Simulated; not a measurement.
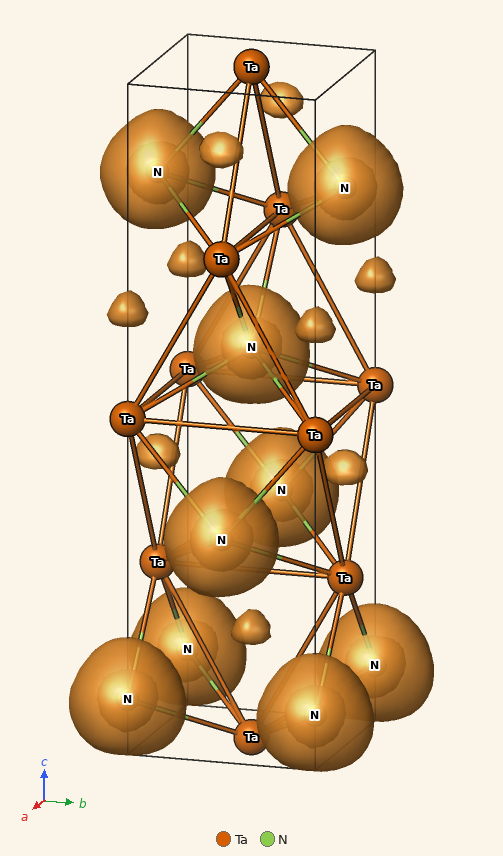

Figure 1: TaN. Isosurface of the electron localisation function at 0.7 (orange), seen slightly off an axis. Core shells and regions of very low density are left out. Sticks mark near contacts.

Space group I4₁md.

The calculation used an electronic-structure code, DFT PBEsol, scalar-relativistic, plane waves, PAW.

In a PAW calculation such maps are meaningful between the atoms, not at the nuclei.

```cif
data_structure
_symmetry_space_group_name_H-M 'P 1'
_symmetry_Int_Tables_number 1
_cell_length_a 2.8883
_cell_length_b 2.8883
_cell_length_c 10.1953
_cell_angle_alpha 90.000
_cell_angle_beta 90.000
_cell_angle_gamma 90.000
_cell_volume 85.05
loop_
_atom_site_label
_atom_site_type_symbol
_atom_site_fract_x
_atom_site_fract_y
_atom_site_fract_z
_atom_site_occupancy
Ta1 Ta 0.50000 0.00000 0.25046 1
Ta2 Ta 0.00000 0.50000 0.75046 1
Ta3 Ta 0.50000 0.50000 0.00046 1
Ta4 Ta 0.00000 0.00000 0.50046 1
N1 N 0.00000 0.50000 0.33214 1
N2 N 0.50000 0.00000 0.83214 1
N3 N 0.00000 0.00000 0.08214 1
N4 N 0.50000 0.50000 0.58214 1
```

Where are the electrons localised?

The ELF exceeds this value in four regions wrapped around N (the valence shell of each) and four pockets between the atoms, centred on no nucleus (multi-centre or interstitial), counted in one cell of 8 atoms. Regions shared between cells count once.

Values along some short contacts:
Ta–N (2.21 Å): the ELF peaks at about 0.80 in the valence shell of N, 0.7 Å from its nucleus, and is about 0.20 at the midpoint: no localised pair shows between them. Ta–Ta (2.89 Å): the ELF is about 0.25 at the midpoint: no localised pair shows between them.

Does the calculation make it a metal, or give it a gap?

It is gapped, with a Kohn–Sham gap of 0.68 eV on the k-point mesh (the band edges may lie off the mesh, which would make the gap smaller).

Timing: the PBEsol cell relaxation behind this (4 atoms in its input) needed 73 s of wall time on one thread of AMD EPYC 7R43 (Zen 3), with a peak memory of 0.59 GiB. Launch command: `dft run input.yaml --threads 1 --pin off --max-ram 2560MiB --backend cpu --events-out ev --progress --plain --runs-dir out`. The host was shared, and the program was a development build.
